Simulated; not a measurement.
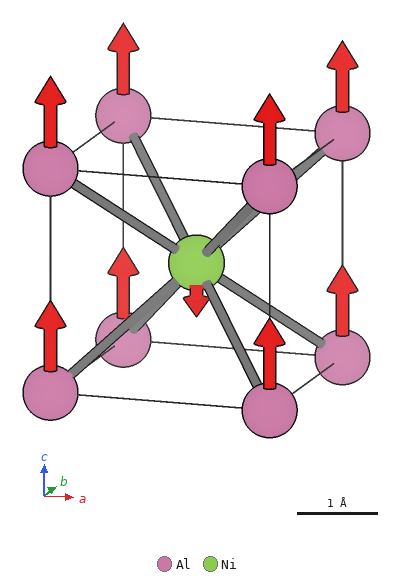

One vibrational mode of a crystal of AlNi at the zone centre. Displacements are drawn as red arrows; their common scale and sign are arbitrary. A ball-and-stick model of the cell of the calculation, seen slightly off an axis.

Level of theory: DFT PBE, scalar-relativistic, plane waves, PAW. (plane-wave cutoff 420 eV; k-point mesh 20 × 20 × 20; occupations fermi dirac; smearing width 0.15 eV; no spin polarisation)

The frequencies depend somewhat on the k-mesh and the smearing.

Question: What mode is this, and where does it lie in the spectrum?

Answer: This is the T₁u mode (triply degenerate; one member of the set is drawn) at 288 cm⁻¹, the only optical level, infrared-active by symmetry. The Al sublattice moves against the Ni sublattice, along c; the kinetic energy is shared as Al 69 %, Ni 31 %. The crystal is a metal, so free carriers screen the infrared response.

Time and hardware: the PBE phonon run behind this took 2.7 min of wall time on one thread of Intel Xeon at 2.7 GHz, with a peak memory of 1.6 GiB. The host was shared with other jobs. The program was a development build.
